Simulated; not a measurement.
**Ti$_{47}$GaO$_{8}$ (charge −1): single-point calculation (part 1 of 3)**

Ti$_{47}$GaO$_{8}$ (defect cell, 56 atoms in the cell, total charge −1), computed with DFT PBE, scalar-relativistic, plane waves, PAW, spin-polarised.

The structure derives from an entry of the Crystallography Open Database.

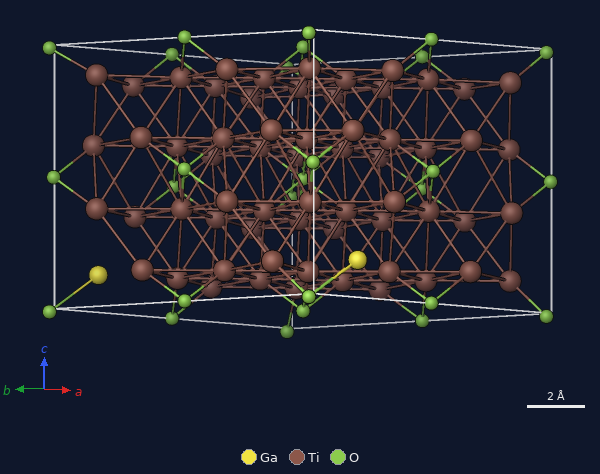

Figure 1. The structure (ball-and-stick view of the cell of the calculation, seen at an oblique angle). An atom can appear more than once, as a periodic image.

### Summary

```json
{"quantity": "outcome", "value": "converged"}
{"quantity": "electrons treated", "value": "626"}
{"quantity": "free energy", "value": "−125818.3790 eV"}
{"quantity": "Fermi energy", "value": "13.436 eV"}
{"quantity": "gap on the k-point mesh", "value": "none (metallic)"}
{"quantity": "net moment of the cell", "value": "0.00 μB"}
{"quantity": "integrated absolute moment", "value": "0.00 μB"}
{"quantity": "largest force (length of the vector)", "value": "0.046 eV/Å"}
{"quantity": "hardware", "value": "8 threads of Arm Neoverse V2, 24 GiB of memory available, shared host"}
{"quantity": "wall time", "value": "6.1 min (CPU time 46 min)"}
{"quantity": "peak memory", "value": "11 GiB"}
```

### Remarks

The program warns: starting moments were lost or changed. The cell is charged and computed with a neutralising background, so its energy and pressure depend on the cell and aren't those of a real crystal. The k-point mesh may be coarse for a cell of this size, so the results may not be converged.

### Input file
```yaml
crystal:
  lattice:
    - [10.26, 0.0, 0.0]
    - [-5.13, 8.885421, 0.0]
    - [0.0, 0.0, 9.48]
  atoms:
    - { symbol: Ga, position: [0.1844292808, 6.5864e-05, 0.1414361751], spin: 0.2 }
    - { symbol: Ti, position: [0.1642483236, -6.95797e-05, 0.630373964] }
    - { symbol: Ti, position: [0.1662737697, 0.4972979548, 0.1287126077] }
    - { symbol: Ti, position: [0.1657673848, 0.5011113975, 0.629962377] }
    - { symbol: Ti, position: [0.658976862, -1.51666e-05, 0.1327128827] }
    - { symbol: Ti, position: [0.6627334132, 1.10574e-05, 0.6299256229] }
    - { symbol: Ti, position: [0.6689772599, 0.5028310591, 0.1287047089] }
    - { symbol: Ti, position: [0.6647381612, 0.4989345377, 0.6298830712] }
    - { symbol: Ti, position: [0.0026559554, 0.1618210023, 0.1319075159], spin: 0.2 }
    - { symbol: Ti, position: [0.0038980811, 0.1672354948, 0.6295033677] }
    - { symbol: Ti, position: [0.0063592556, 0.6671983553, 0.1285161332], spin: 0.2 }
    - { symbol: Ti, position: [-0.0003600521, 0.6658637378, 0.6298635175] }
    - { symbol: Ti, position: [0.5017752468, 0.1692562852, 0.1309118174], spin: 0.2 }
    - { symbol: Ti, position: [0.4997005762, 0.1645937431, 0.6305840047] }
    - { symbol: Ti, position: [0.5018050798, 0.6658450543, 0.1310457804] }
    - { symbol: Ti, position: [0.5001614861, 0.6647706146, 0.6311185325] }
    - { symbol: Ti, position: [0.3391059454, 0.3328855144, 0.1283929298], spin: 0.2 }
    - { symbol: Ti, position: [0.3339083813, 0.3342627026, 0.6299841774] }
    - { symbol: Ti, position: [0.3324647931, 0.8307904447, 0.1308225775], spin: 0.2 }
    - { symbol: Ti, position: [0.3352164666, 0.8354317695, 0.6307213671] }
    - { symbol: Ti, position: [0.835866249, 0.3341869309, 0.1310425952] }
    - { symbol: Ti, position: [0.8354304274, 0.3353361218, 0.6311766756] }
    - { symbol: Ti, position: [0.8407512002, 0.8384902925, 0.1318718923], spin: 0.2 }
    - { symbol: Ti, position: [0.8368649024, 0.8329698442, 0.6294418198] }
    - { symbol: Ti, position: [0.0013578471, 0.3359611608, 0.3693729688] }
    - { symbol: Ti, position: [-0.0004916837, 0.3351149469, 0.8690701251] }
    - { symbol: Ti, position: [-0.0006306673, 0.836786006, 0.3695780424], spin: 0.2 }
    - { symbol: Ti, position: [-0.0024158518, 0.8352313162, 0.8760860312], spin: 0.2 }
    - { symbol: Ti, position: [0.5046196619, 0.3372475484, 0.3715600543] }
    - { symbol: Ti, position: [0.5018456582, 0.3365715705, 0.869216058] }
    - { symbol: Ti, position: [0.4988648282, 0.8329076274, 0.3717168922] }
    - { symbol: Ti, position: [0.4954404141, 0.8343399958, 0.8708133566] }
    - { symbol: Ti, position: [0.338784616, -0.0001433044, 0.3737753158], spin: 0.2 }
    - { symbol: Ti, position: [0.3319284401, 0.0002151614, 0.8701430737], spin: 0.2 }
    - { symbol: Ti, position: [0.3351207016, 0.4982410317, 0.3694522157] }
    - { symbol: Ti, position: [0.3351160911, 0.4985827951, 0.8706435291] }
    - { symbol: Ti, position: [0.8325820896, 7.20923e-05, 0.3673435734] }
    - { symbol: Ti, position: [0.8270078242, 0.0001184549, 0.860775291] }
    - { symbol: Ti, position: [0.8368694036, 0.5016833803, 0.3694478099] }
    - { symbol: Ti, position: [0.8367422504, 0.5017915717, 0.8706749264] }
    - { symbol: Ti, position: [0.1628222702, 0.1633568241, 0.3696429412], spin: 0.2 }
    - { symbol: Ti, position: [0.1624225309, 0.1649640643, 0.875851321], spin: 0.2 }
    - { symbol: Ti, position: [0.1675412868, 0.6628277438, 0.3716525236] }
    - { symbol: Ti, position: [0.1652121478, 0.6634918305, 0.869265708] }
    - { symbol: Ti, position: [0.6659884942, 0.1670196373, 0.3717072091] }
    - { symbol: Ti, position: [0.6610884204, 0.1657324732, 0.8707405848] }
    - { symbol: Ti, position: [0.6654785658, 0.6642287553, 0.3694741084] }
    - { symbol: Ti, position: [0.6644549791, 0.6649036568, 0.8689512567] }
    - { symbol: O, position: [-0.0211296859, 0.0001474592, -0.0132406101], spin: 0.2 }
    - { symbol: O, position: [-0.0036974636, 0.0002080488, 0.4981506705] }
    - { symbol: O, position: [0.000581644, 0.4987148681, 0.0009153233] }
    - { symbol: O, position: [-0.000166712, 0.4996183914, 0.5006844259] }
    - { symbol: O, position: [0.4943359541, 1.98982e-05, 0.0009882938] }
    - { symbol: O, position: [0.5013503868, 1.21291e-05, 0.5008961867] }
    - { symbol: O, position: [0.5018736883, 0.5012735512, 0.0008852352] }
    - { symbol: O, position: [0.5002709325, 0.5004140935, 0.5006171971] }
magnetization:
  spin_polarized: true
total_charge: -1
basis:
  ecutwfc: 420
  fft_grid_basis: typed
kpoints:
  mp_grid: { grid: [3, 3, 1] }
hamiltonian:
  xc: pbe
  pseudopotentials: { kind: paw }
scf:
  occupations: { method: gaussian, width: 0.05 }
output:
  forces: true
  stress: false
  eigenvalues: true
  bader: true
  write_density: true
  volumetric_format: npy
  populations: true
```

Launched with:
```bash
dft run input.yaml --threads 8 --pin off --max-ram 16384MiB --backend cpu --events-out ev --progress --plain --runs-dir out
```

### The program's output
```
Engine: dft, aarch64-unknown-linux-gnu
Pseudopotentials: kind: paw
Pseudopotential: Ga, paw, valence charge 13, recommended cutoff 420 eV (normal), Ga.paw
Pseudopotential: Ti, paw, valence charge 12, recommended cutoff 420 eV (normal), Ti.paw
Pseudopotential: O, paw, valence charge 6, recommended cutoff 420 eV (normal), O.paw
Functional definition: PBE
  parameter kappa = 0.804
  parameter beta = 0.06672455060314922
  exchange = pbe_x(kappa = kappa, mu = beta*pi^2/3)
  correlation = pbe_c(beta = beta)
Crystal: 56 atoms, lattice volume = 864.239 Å³
Basis set: ecut = 420 eV, 16855 PW (Γ), exchange–correlation on 144×144×128 points (8 copies of the dense FFT grid, shifted against one another)
Bands: 378, of which v1, the nominal top of the filled ones, is band 313 counted from 1 (312 counted from 0)
Symmetry: 1 space group operations
Space group: P1 (ITA 1), of the structure as read, at distance tolerance 9.5e-5 Å
Magnetic group: BNS 1.1 (UNI 1), of the structure as read, at distance tolerance 9.5e-5 Å
k-points: 5 of 9 (time reversal used)
Non-local potential: Ga, projectors of the file, l = 0: 2, l = 1: 2, l = 2: 3, l = 3: 1
Non-local potential: Ti, projectors of the file, l = 0: 3, l = 1: 2, l = 2: 3, l = 3: 1
Non-local potential: O, projectors of the file, l = 0: 2, l = 1: 2, l = 2: 1
PAW form: soft (Blöchl's): semilocal exchange-correlation on the pseudo side does not see the compensation charge
PAW one-centre angular grid: Ga, 590 points (default); XC on 64 Gauss nodes
PAW one-centre angular grid: Ti, 590 points (default); XC on 64 Gauss nodes
PAW one-centre angular grid: O, 110 points (default); XC on 64 Gauss nodes
Initial density: superposition of atomic densities (chi_scale 0.1, normalization cell, long waves kept (reshape's long-wave potential 0.08 eV rms))
Starting moments: Σ|m| = 2.8 μB on 14 of 56 sites
Initial wavefunctions: pseudopotential atomic-orbital guess
Functional: x = pbe(κ = 0.804, μ = 0.2195149727645171), c = pbe(β = 0.06672455060314922)
SCF iter   1: F=—  HF=-125854.043921 eV  |F-HF|=—  |Δ(HF+E_count)|=         —  Δρ=5.69e-2 (↑5.69e-2 ↓5.44e-2)  dr2=1.95e2  dr2_m=1.85e-1  M=0.262 μB ∫|m|=0.791 μB  β_m=0.30  ethr=3.10e-3  ⟨swp⟩=8.3  Hψ=15998  notcnv=0
Mixer restart at iter 1: flushing history
preconditioner: auto → Kerker (q_TF=auto, 2.586 Å⁻¹)  [metal: Δε(μ)=0.011 eV  Ē_g=4.606 eV  σ=0.050 eV  W_gap=0.12  n_scr=252 (ndim 8)  ℏωp=20.0 eV  f_vac=0.000  D(μ)=44.89/eV (n_scr^D=404)]
spin=Collinear: Kerker preconditioning applied to the charge; magnetization (m = ρ↑ − ρ↓) channel mixes plain (no charge-response kernel on spin).
SCF iter   2: F=—  HF=-125828.336493 eV  |F-HF|=—  |Δ(HF+E_count)|=    2.57e1  Δρ=2.39e-2 (↑2.39e-2 ↓2.22e-2)  dr2=5.32e1  dr2_m=9.88e-2  M=0.237 μB ∫|m|=0.681 μB  β_m=0.40  ethr=3.10e-3  ⟨swp⟩=3.5  Hψ=6371  notcnv=0  defer=464
SCF iter   3: F=—  HF=-125820.325881 eV  |F-HF|=—  |Δ(HF+E_count)|=    8.01e0  Δρ=1.20e-2 (↑1.19e-2 ↓1.20e-2)  dr2=1.48e1  dr2_m=2.73e-2  M=0.116 μB ∫|m|=0.497 μB  β_m=0.57  ethr=3.10e-3  ⟨swp⟩=2.0  Hψ=5782  notcnv=0  defer=463
SCF iter   4: F=—  HF=-125819.012578 eV  |F-HF|=—  |Δ(HF+E_count)|=    1.31e0  Δρ=8.89e-3 (↑8.79e-3 ↓8.89e-3)  dr2=6.50e0  dr2_m=4.55e-4  M=0.007 μB ∫|m|=0.216 μB  β_m=0.52  ethr=2.37e-3  ⟨swp⟩=2.2  Hψ=5717  notcnv=0  defer=469
SCF iter   5: F=—  HF=-125818.473246 eV  |F-HF|=—  |Δ(HF+E_count)|=   5.39e-1  Δρ=4.19e-3 (↑4.19e-3 ↓4.17e-3)  dr2=1.40e0  dr2_m=2.53e-4  M=-0.013 μB ∫|m|=0.149 μB  β_m=0.52  ethr=1.04e-3  ⟨swp⟩=2.6  Hψ=4949  notcnv=0  defer=473
SCF iter   6: F=—  HF=-125818.359931 eV  |F-HF|=—  |Δ(HF+E_count)|=   1.13e-1  Δρ=1.84e-3 (↑1.84e-3 ↓1.79e-3)  dr2=1.93e-1  dr2_m=1.21e-4  M=-0.009 μB ∫|m|=0.103 μB  β_m=0.56  ethr=2.24e-4  ⟨swp⟩=2.0  Hψ=5078  notcnv=0  defer=480
SCF iter   7: F=—  HF=-125818.375822 eV  |F-HF|=—  |Δ(HF+E_count)|=   1.59e-2  Δρ=1.32e-3 (↑1.32e-3 ↓1.32e-3)  dr2=1.21e-1  dr2_m=3.49e-5  M=-0.004 μB ∫|m|=0.072 μB  β_m=0.51  ethr=3.09e-5  ⟨swp⟩=2.0  Hψ=5130  notcnv=0  defer=480
SCF iter   8: F=—  HF=-125818.377229 eV  |F-HF|=—  |Δ(HF+E_count)|=   1.41e-3  Δρ=4.46e-4 (↑4.46e-4 ↓4.34e-4)  dr2=1.22e-2  dr2_m=1.15e-5  M=-0.001 μB ∫|m|=0.057 μB  β_m=0.57  ethr=1.94e-5  ⟨swp⟩=2.0  Hψ=4636  notcnv=0  defer=480
SCF iter   9: F=—  HF=-125818.379375 eV  |F-HF|=—  |Δ(HF+E_count)|=   2.15e-3  Δρ=3.01e-4 (↑3.01e-4 ↓3.00e-4)  dr2=7.66e-3  dr2_m=5.36e-6  M=-0.000 μB ∫|m|=0.041 μB  β_m=0.57  ethr=1.94e-6  ⟨swp⟩=2.0  Hψ=4666  notcnv=0  defer=480
SCF iter  10: F=—  HF=-125818.379178 eV  |F-HF|=—  |Δ(HF+E_count)|=   1.97e-4  Δρ=1.99e-4 (↑1.99e-4 ↓1.93e-4)  dr2=2.72e-3  dr2_m=3.22e-6  M=0.000 μB ∫|m|=0.032 μB  β_m=0.54  ethr=1.22e-6  ⟨swp⟩=2.0  Hψ=4510  notcnv=0  defer=480
SCF iter  11: F=—  HF=-125818.378985 eV  |F-HF|=—  |Δ(HF+E_count)|=   1.94e-4  Δρ=7.41e-5 (↑7.09e-5 ↓7.41e-5)  dr2=3.42e-4  dr2_m=1.62e-6  M=0.000 μB ∫|m|=0.023 μB  β_m=0.57  ethr=4.35e-7  ⟨swp⟩=2.0  Hψ=4433  notcnv=0  defer=480
SCF iter  12: F=—  HF=-125818.379001 eV  |F-HF|=—  |Δ(HF+E_count)|=   1.57e-5  Δρ=5.46e-5 (↑4.90e-5 ↓5.46e-5)  dr2=1.93e-4  dr2_m=9.25e-7  M=0.001 μB ∫|m|=0.018 μB  β_m=0.55  ethr=5.46e-8  ⟨swp⟩=2.0  Hψ=4850  notcnv=0  defer=480
SCF iter  13: F=—  HF=-125818.379002 eV  |F-HF|=—  |Δ(HF+E_count)|=   1.27e-6  Δρ=3.08e-5 (↑3.08e-5 ↓2.40e-5)  dr2=4.68e-5  dr2_m=5.33e-7  M=0.001 μB ∫|m|=0.014 μB  β_m=0.52  ethr=3.09e-8  ⟨swp⟩=2.0  Hψ=4966  notcnv=0  defer=480
SCF iter  14: F=—  HF=-125818.379026 eV  |F-HF|=—  |Δ(HF+E_count)|=   2.37e-5  Δρ=2.12e-5 (↑1.68e-5 ↓2.12e-5)  dr2=2.56e-5  dr2_m=3.36e-7  M=0.001 μB ∫|m|=0.011 μB  β_m=0.44  ethr=7.47e-9  ⟨swp⟩=2.0  Hψ=4521  notcnv=0  defer=480
SCF iter  15: F=—  HF=-125818.379024 eV  |F-HF|=—  |Δ(HF+E_count)|=   1.30e-6  Δρ=8.21e-6 (↑7.21e-6 ↓8.21e-6)  dr2=2.25e-6  dr2_m=2.29e-7  M=0.001 μB ∫|m|=0.009 μB  β_m=0.58  ethr=4.09e-9  ⟨swp⟩=2.0  Hψ=4678  notcnv=0  defer=480
SCF iter  16: F=—  HF=-125818.379024 eV  |F-HF|=—  |Δ(HF+E_count)|=   6.54e-8  Δρ=5.95e-6 (↑5.93e-6 ↓5.95e-6)  dr2=1.72e-6  dr2_m=1.09e-7  M=0.000 μB ∫|m|=0.007 μB  β_m=0.60  ethr=3.59e-10  ⟨swp⟩=2.0  Hψ=4906  notcnv=0  defer=480
SCF iter  17: F=—  HF=-125818.379024 eV  |F-HF|=—  |Δ(HF+E_count)|=   8.59e-8  Δρ=4.17e-6 (↑4.17e-6 ↓3.81e-6)  dr2=7.76e-7  dr2_m=5.18e-8  M=0.000 μB ∫|m|=0.005 μB  β_m=0.57  ethr=2.75e-10  ⟨swp⟩=2.0  Hψ=4575  notcnv=0  defer=480
SCF iter  18: F=—  HF=-125818.379024 eV  |F-HF|=—  |Δ(HF+E_count)|=   1.04e-8  Δρ=2.22e-6 (↑1.52e-6 ↓2.22e-6)  dr2=7.90e-8  dr2_m=1.95e-8  M=0.000 μB ∫|m|=0.003 μB  β_m=0.69  ethr=1.24e-10  ⟨swp⟩=2.0  Hψ=4892  notcnv=0  defer=480
SCF iter  19: F=—  HF=-125818.379024 eV  |F-HF|=—  |Δ(HF+E_count)|=   3.23e-8  Δρ=2.00e-6 (↑2.00e-6 ↓1.77e-6)  dr2=1.77e-7  dr2_m=8.78e-9  M=0.000 μB ∫|m|=0.002 μB  β_m=0.62  ethr=1.26e-11  ⟨swp⟩=2.0  Hψ=4909  notcnv=0  defer=480
SCF iter  20: F=—  HF=-125818.379024 eV  |F-HF|=—  |Δ(HF+E_count)|=   2.39e-9  Δρ=1.12e-6 (↑7.90e-7 ↓1.12e-6)  dr2=3.37e-8  dr2_m=4.57e-9  M=0.000 μB ∫|m|=0.001 μB  β_m=0.73  ethr=1.26e-11  ⟨swp⟩=2.0  Hψ=4721  notcnv=0  defer=480
SCF iter  21: F=—  HF=-125818.379024 eV  |F-HF|=—  |Δ(HF+E_count)|=   7.70e-9  Δρ=1.21e-6 (↑1.21e-6 ↓8.11e-7)  dr2=6.14e-8  dr2_m=2.18e-9  M=0.000 μB ∫|m|=0.001 μB  β_m=0.64  ethr=5.38e-12  ⟨swp⟩=9.9  Hψ=15091  notcnv=0
SCF iter  22: F=—  HF=-125818.379024 eV  |F-HF|=—  |Δ(HF+E_count)|=  2.76e-10  Δρ=5.89e-7 (↑5.89e-7 ↓4.11e-7)  dr2=1.06e-8  dr2_m=8.19e-10  M=0.000 μB ∫|m|=0.001 μB  β_m=0.68  ethr=5.38e-12  ⟨swp⟩=2.1  Hψ=6957  notcnv=0
SCF iter  23: F=-125818.379024 eV  HF=-125818.379024 eV  |F-HF|=1.69e-8  |Δ(HF+E_count)|=   1.56e-9  Δρ=4.92e-7 (↑4.73e-7 ↓4.92e-7)  dr2=1.76e-8  dr2_m=2.42e-10  M=0.000 μB ∫|m|=0.000 μB  ethr=1.70e-12  ⟨swp⟩=2.1  Hψ=6957  notcnv=0
SCF 1 converged in 23 iterations: F = -125818.379024 eV  dr2 = 1.76e-8
  greatest PAW one-centre occupation: 0.999 electrons in one spin orbital (limit 2), on the Ti atom at site 37 (counted from 0), in its partial waves of l = 0
```
